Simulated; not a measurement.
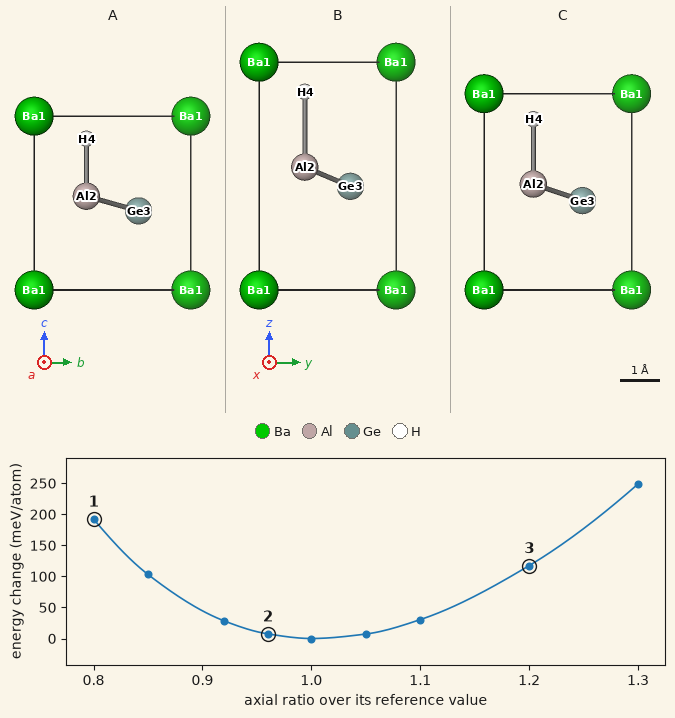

Energy scan for solid BaAlGeH (P3m1), in which the ratio of the cell's length along z to its lengths across, counted as 1 for the reference, is changed at fixed volume (a c/a path), with the atoms kept at their fractional coordinates. x, y and z are the Cartesian axes of the input. The frames are shuffled; the numbered points of the plot belong to them. A ball-and-stick model of the cell of the calculation, seen along the a axis.

Theory: DFT r2SCAN, scalar-relativistic, plane waves, PAW. Settings: plane-wave cutoff 500 eV; k-point mesh 12 × 12 × 6; occupations gaussian; smearing width 0.05 eV; no spin polarisation. Energies (free energies at the smearing named) are counted from the cell as listed in its source, which wasn't relaxed.

Which frame belongs to which numbered point?

Answer. Point 1 is frame A (the relative ratio 0.80, 192.3 meV/atom); 2 is frame C (the relative ratio 0.96, 7.4 meV/atom); 3 is frame B (the relative ratio 1.20, 117.4 meV/atom). Of the computed points the lowest is at the relative ratio 1.00, 0.0 meV/atom. The end points stand at 192.3 meV/atom (0.80) and 248.8 meV/atom (1.30). The distortion keeps the space group P3m1. At the relative ratio 1.30 the cell of the drawing goes a 4.345 → 3.981 Å, b 4.345 → 3.981 Å, c 5.216 → 6.213 Å.

Cost: 9 of the runs behind this (r2SCAN single point; inputs of 4 atoms) took 38 to 53 s of wall time each (median 44 s), on one thread of Arm Neoverse V1. Launch command: `dft run input.yaml --threads 1 --pin off --max-ram 2560MiB --backend cpu --events-out ev --progress --plain --runs-dir out`. The hosts were shared, so the times are rough. The program was a development build.
